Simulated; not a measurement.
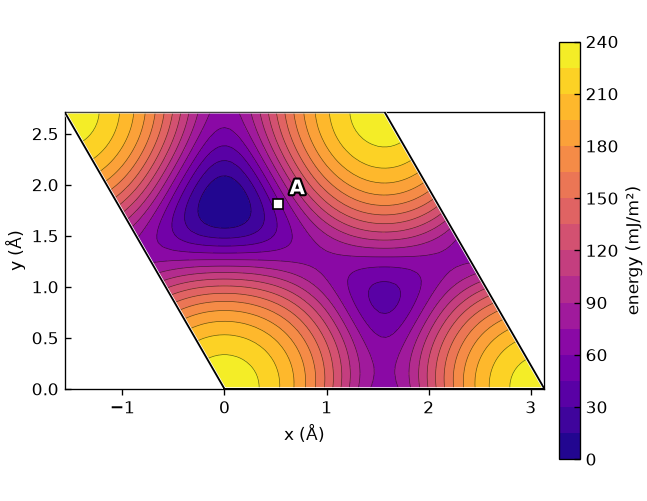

A bilayer of two MoS₂ sheets (1T type) (6 atoms in the cell). The upper layer of a bilayer is slid over the lower one; relaxed at each slide: the heights of all atoms; the origin of the map has S4 above S3. Places are given modulo a cell vector. The map is drawn in real space over the plane of the slide. The grid has 6 × 6 points; 10 points were computed and 26 follow by symmetry. Energies: mJ/m², counted from the lowest grid point. Level of theory: DFT PBE+D3(BJ), scalar-relativistic, plane waves, PAW. Settings: cutoff 420 eV, k-mesh 12×12×1, gaussian smearing 0.1 eV, no spin polarisation.

Drawn: filled contours, the outline of one cell of the plane, the point A. Between grid points the surface is interpolated.

### Is A at rest? If not, where is it pushed?

A, at (3/6, 4/6) of the cell vectors, is not a stationary point. The computed force is 0.1 eV/Å in the plane, pointing down and left in the picture (components −0.09 and −0.05 eV/Å, for the cell of 8.51 Å², or 197 mJ/m² for each Å).

PAW datasets: the set soft_1.

The run behind this (6 atoms in its input) took 9.1 min on one thread of AMD EPYC 9R45 (Zen 5). The command was `dft run input.yaml --threads 1 --pin off --max-ram 3072MiB --backend cpu --events-out ev --progress --plain --runs-dir out`. The host was shared, and the program was a development build.
